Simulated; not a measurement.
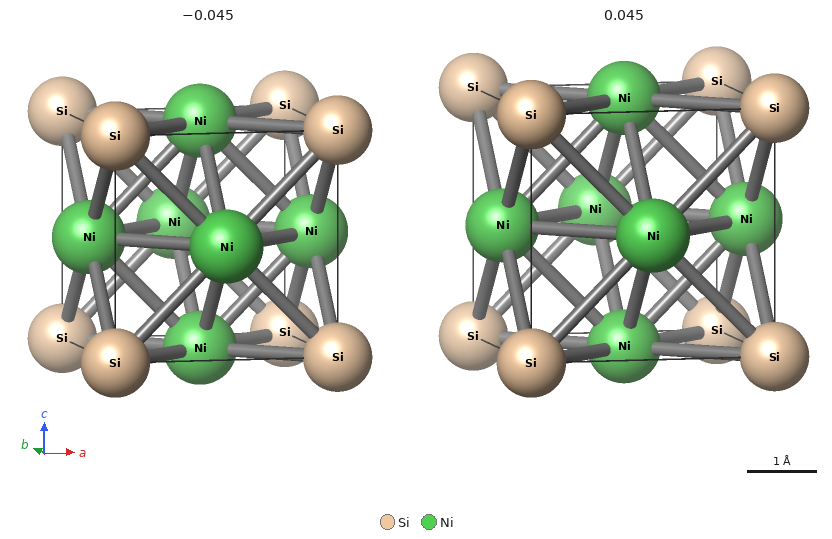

Crystalline SiNi3 (set up in Pm-3m), under equal strain along all axes (cell held, atoms fixed by symmetry), with energies (extrapolated to zero smearing) counted from the relaxed crystal, which is the row at zero. The picture shows the first and the last member. The picture is a ball-and-stick view of the cell of the calculation, seen slightly off an axis.

Computed with an electronic-structure code: DFT PBE, scalar-relativistic, plane waves, PAW. (plane-wave cutoff 420 eV; k-point mesh 14 × 14 × 14; occupations gaussian; smearing width 0.1 eV; no spin polarisation)

| strain | energy (meV/atom) | a (Å) |
| --- | --- | --- |
| −0.045 | 155.50 | 3.348 |
| −0.03 | ? | ? |
| −0.015 | 15.37 | 3.454 |
| 0.0 | 0.00 | 3.506 |
| 0.015 | 13.79 | 3.559 |
| 0.03 | 52.13 | 3.611 |
| 0.045 | 111.02 | 3.664 |

### Fill in the missing row.

A parabola through three neighbouring rows (−0.045, −0.015, 0.0) gives, with Lagrange weights, (0.3333)(155.50) + (1.0000)(15.37) + (−0.3333)(0.00) = 67.20 meV/atom. The calculation gives 65.17 meV/atom (a = 3.401 Å). The estimate is 2.03 meV/atom too high. From the first member to the last: Ni–Si 2.368 → 2.591 Å, Ni–Ni 2.368 → 2.591 Å.

The whole series:

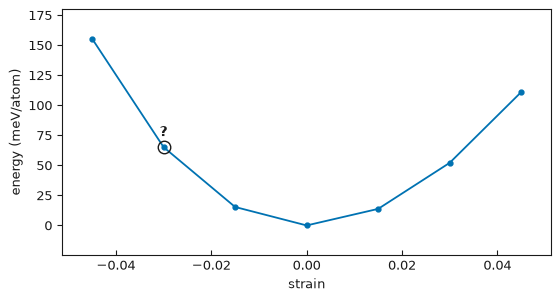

Whether another phase lies lower wasn't checked.

Limits of the set-up: an element that often carries a moment was run without spin polarisation.

Cost: 7 of the runs behind this (PBE single point; inputs of 4 atoms) took 7.1 to 12 s of wall time each (median 8.7 s), on one thread of Arm Neoverse V2. Launch command: `dft run input.yaml --threads 1 --pin off --max-ram 2560MiB --backend cpu --events-out ev --progress --plain --runs-dir out`. The hosts were shared with other jobs. The program was a development build.
